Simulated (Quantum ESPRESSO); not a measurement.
**A series of single points on WO3**

System: WO3 (P6/mmm, 12 atoms in the cell).
Method: Kohn-Sham DFT of a periodic cell, LDA, GBRV 1.5 LDA, no spin polarisation (Quantum ESPRESSO 7.5).

The 7 runs differ only in the geometry, by an even scaling of the cell at fixed fractional positions. The structure derives from an entry of the Crystallography Open Database.

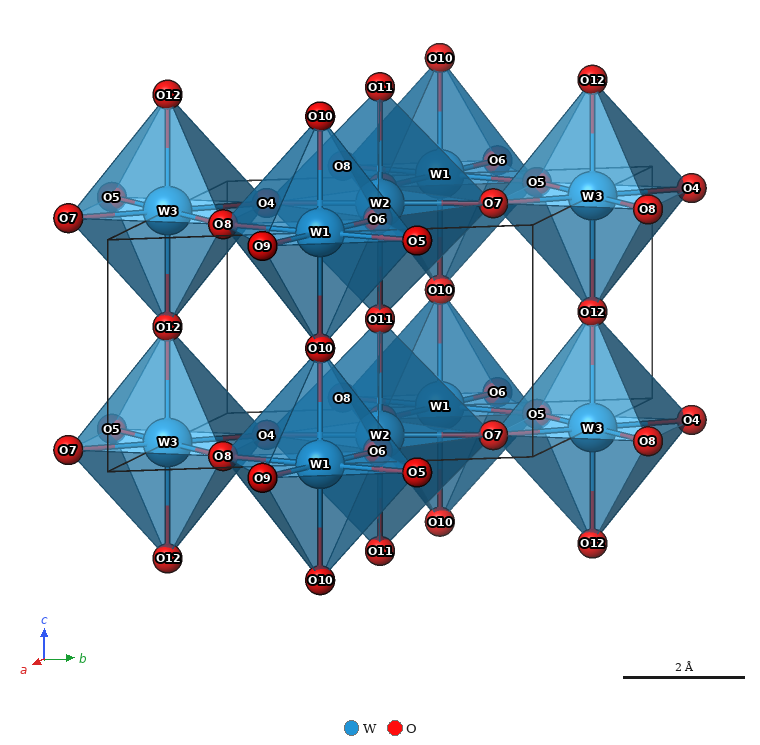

Figure 1. The structure of run 4 (polyhedral view of the cell of the calculation, seen slightly off an axis; polyhedra are completed across the faces of the cell; atoms are numbered from 1 in the order of the input).

## Input of run 4
```
&CONTROL
  calculation = 'scf'
  prefix = 'pwscf'
  outdir = './tmp'
  pseudo_dir = './pseudo'
  tprnfor = .true.
  tstress = .true.
  disk_io = 'nowf'
/
&SYSTEM
  ibrav = 0
  nat = 12
  ntyp = 2
  ecutwfc = 56
  ecutrho = 448
  nbnd = 62
  occupations = 'smearing'
  smearing = 'fd'
  degauss = 0.00367493
/
&ELECTRONS
  conv_thr = 2.4d-09
  electron_maxstep = 120
  mixing_beta = 0.5
/
ATOMIC_SPECIES
W    183.8400 w_lda_v1.2.uspp.F.UPF
O     15.9990 o_lda_v1.2.uspp.F.UPF
CELL_PARAMETERS angstrom
   7.2980000000    0.0000000000    0.0000000000
  -3.6490000000    6.3202533968    0.0000000000
   0.0000000000    0.0000000000    3.8990000000
ATOMIC_POSITIONS crystal
W      0.0000000000    0.5000000000    0.0000000000
W      0.5000000000    0.5000000000    0.0000000000
W      0.5000000000    0.0000000000    0.0000000000
O      0.4240000000    0.2120000000    0.0000000000
O      0.2120000000    0.7880000000    0.0000000000
O      0.7880000000    0.5760000000    0.0000000000
O      0.5760000000    0.7880000000    0.0000000000
O      0.7880000000    0.2120000000    0.0000000000
O      0.2120000000    0.4240000000    0.0000000000
O      0.0000000000    0.5000000000    0.5000000000
O      0.5000000000    0.5000000000    0.5000000000
O      0.5000000000    0.0000000000    0.5000000000
K_POINTS automatic
3 3 6 0 0 0
```

Command:
```bash
OMP_NUM_THREADS=1 mpirun -n 2 pw.x -nk 2 -in pw.in > pw.out
```

Run 6 differs from it as follows:
```diff
-   7.2980000000    0.0000000000    0.0000000000
-  -3.6490000000    6.3202533968    0.0000000000
-   0.0000000000    0.0000000000    3.8990000000
+   7.3940373291    0.0000000000    0.0000000000
+  -3.6970186645    6.4034241635    0.0000000000
+   0.0000000000    0.0000000000    3.9503085155
```

## Results, with one run withheld

```tsv
run	volume per atom (Å³)	free energy per atom, from the lowest run given (meV)	pressure (GPa)	gap on the mesh (eV)
1	14.088	24.51	12.08	0.60
2	14.387	7.09	6.25	0.58
3	14.687	0.00	1.04	0.55
4	14.987	2.16	−3.63	0.52
5	15.287	12.55	−7.79	0.49
6	15.586	?	?	?
7	15.886	54.71	−14.84	0.44
```

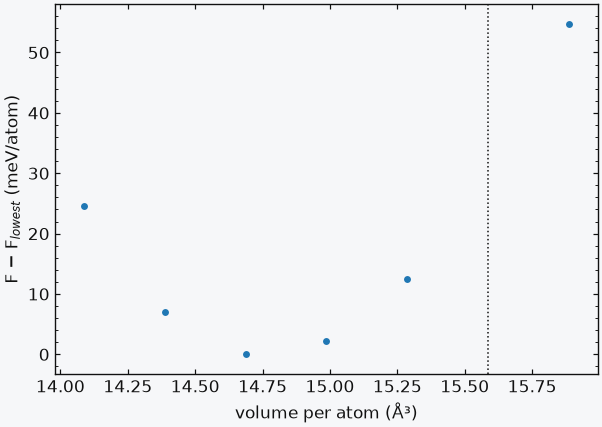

Figure 2. Free energy per atom of the runs given; the dotted line marks run 6.

What should run 6 give?

A cubic polynomial in V^(−2/3) (the Birch–Murnaghan form), fitted to the 6 runs given, misses them by at most 0.02 meV per atom. With x = V^(−2/3) − 0.16539 Å⁻², it reads F = 0.24303 − 1380.8 x + 8.8343e+05 x² + 1.4607e+06 x³ (meV per atom). At run 6 it gives 30.31 meV per atom, and the run itself gives 30.35. The slope of the fit gives a pressure −dF/dV of −11.33 GPa there, and the run prints −11.51 GPa. The two needn't agree exactly: the fit is approximate, and the printed stress is taken on a finite basis. The fit has its minimum at 14.763 Å³ per atom, where V d²F/dV² gives 236 GPa. Cell shape and fractional positions are held, so this is the stiffness under even scaling; the relaxed bulk modulus wasn't computed. The gap on the mesh goes, without turning, from 0.60 eV in run 1 to 0.44 eV in run 7; run 6 has 0.47 eV. These are gaps of this functional on this mesh, which can miss the band edges; they aren't the measured gap.

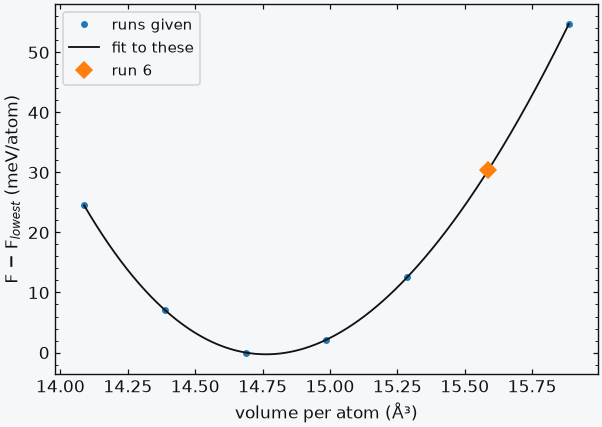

Figure 3. The fit and the withheld run.

## Some lines of the output (run 6)
```
[...]
     total energy              =    -768.79309037 Ry
     total energy              =    -768.78606271 Ry
     total energy              =    -768.78994382 Ry
     total energy              =    -768.79181820 Ry
     total energy              =    -768.79297756 Ry
     total energy              =    -768.79302513 Ry
     total energy              =    -768.79302616 Ry
     total energy              =    -768.79302715 Ry
     total energy              =    -768.79302717 Ry
     the Fermi energy is     4.4222 ev
!    total energy              =    -768.79302717 Ry
     The total energy is F=E-TS. E is the sum of the following terms:
     Computing stress (Cartesian axis) and pressure
          total   stress  (Ry/bohr**3)                   (kbar)     P=     -115.14
```

Notes on the run: negative rho. Spin–orbit coupling is left out, which matters for W.

Run times: 7 timed runs behind this (LDA single point; inputs of 12 atoms) took 1.8 to 2 min of wall time each (median 1.9 min), on 2 MPI ranks of Intel Xeon 6975P-C (Granite Rapids). The hosts were shared with other jobs, which can slow a run.
